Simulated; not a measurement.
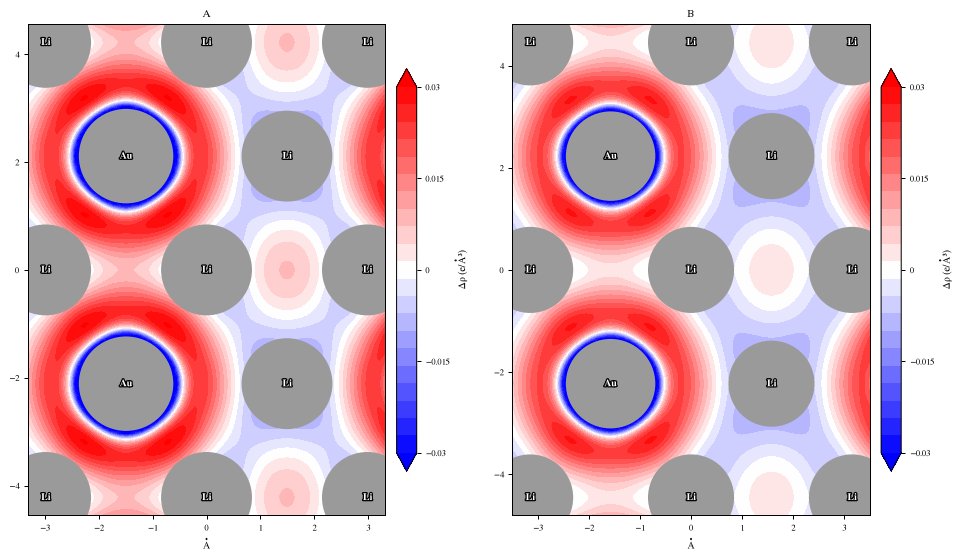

Li3Au: deformation density on the (011) plane of the conventional cell at two volumes, with the same fractional coordinates and one colour scale. Grey discs cover the cores.

Space group Fm-3m.

The calculation used DFT LDA, scalar-relativistic, plane waves, PAW.

How do the two volumes compare, and how does the bonding charge respond?

B is the larger cell: A has 85 % of the volume of B.
- From B to A, Au–Li goes from 2.73 to 2.58 Å, and Δρ at its midpoint from +0.027 to +0.030 e/Å³.
- The pressure is −3.4 GPa in B and 3.1 GPa in A.
- The rearranged charge is 0.11 e an atom in B and 0.11 e in A.

Of two timed runs behind this (inputs of 4 atoms), the shorter took 41 s of wall time and the longer 43 s, on one thread of Arm Neoverse N1. The hosts were shared, and the program was a development build.
